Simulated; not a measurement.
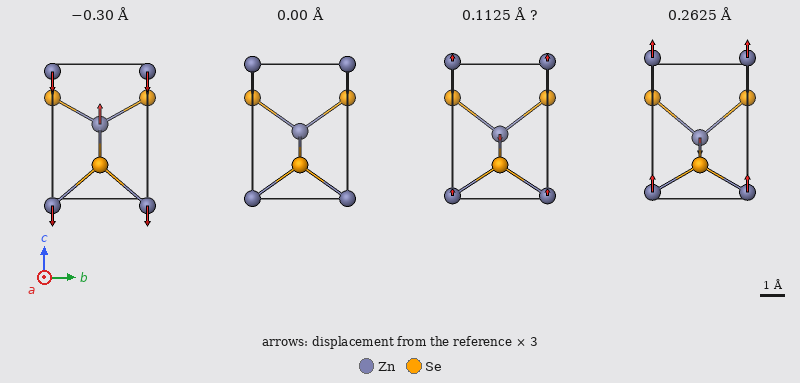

Energy scan for solid ZnSe (F-43m), in which a normal mode of wave vector (0, 1/2, 1/2) of the primitive cell, folded into a doubled cell, is frozen in with the cell fixed, the amplitude being the largest displacement of an atom. The picture is a ball-and-stick view of the cell of the calculation, seen along the a axis. Red arrows: displacements from the reference.

The calculation used DFT PBE, scalar-relativistic, plane waves, PAW. Settings: plane-wave cutoff 420 eV; k-point mesh 8 × 8 × 6; occupations gaussian; smearing width 0.05 eV; no spin polarisation. Energies (free energies at the smearing named) are counted from the cell as listed in its source, which wasn't relaxed.

| largest displacement (Å) | E − E(ref) (meV/cell) |
| --- | --- |
| −0.3000 | 840 |
| −0.1500 | 213 |
| 0.0000 | 0 |
| 0.0375 | 13 |
| 0.0750 | 53 |
| 0.1125 | ? |
| 0.1875 | 331 |
| 0.2250 | 476 |
| 0.2625 | 646 |

> One row is withheld. What is its energy?

A straight line between the two neighbours gives 146 meV/cell. A cubic through the four nearest rows (0.0375, 0.0750, 0.1875, 0.2250) gives, with Lagrange weights, (−0.3000)(13) + (1.0000)(53) + (0.5000)(331) + (−0.2000)(476) = 119 meV/cell. The calculation gives 120 meV/cell, so the cubic is 1 meV/cell too low and the straight line 26 meV/cell too high, as the curve bends upwards here.

The whole profile:

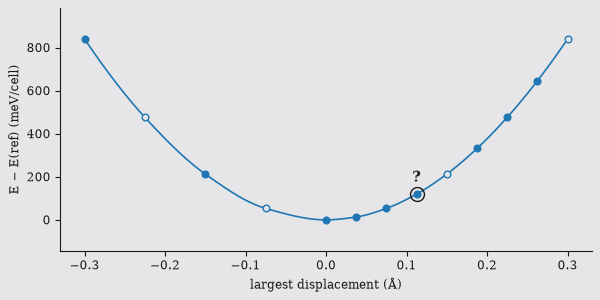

Wall times, where recorded: PBE single point (9 runs, 4 atoms), 16 to 22 s each; PBE phonon run, 2.5 min. They ran on 2 threads of Arm Neoverse N1. Launch command: `dft run input.yaml --threads 2 --pin off --max-ram 5120MiB --backend cpu --events-out ev --progress --plain --runs-dir out`. The times give a sense of scale, and aren't a controlled comparison. The hosts were shared with other jobs. The program was a development build.
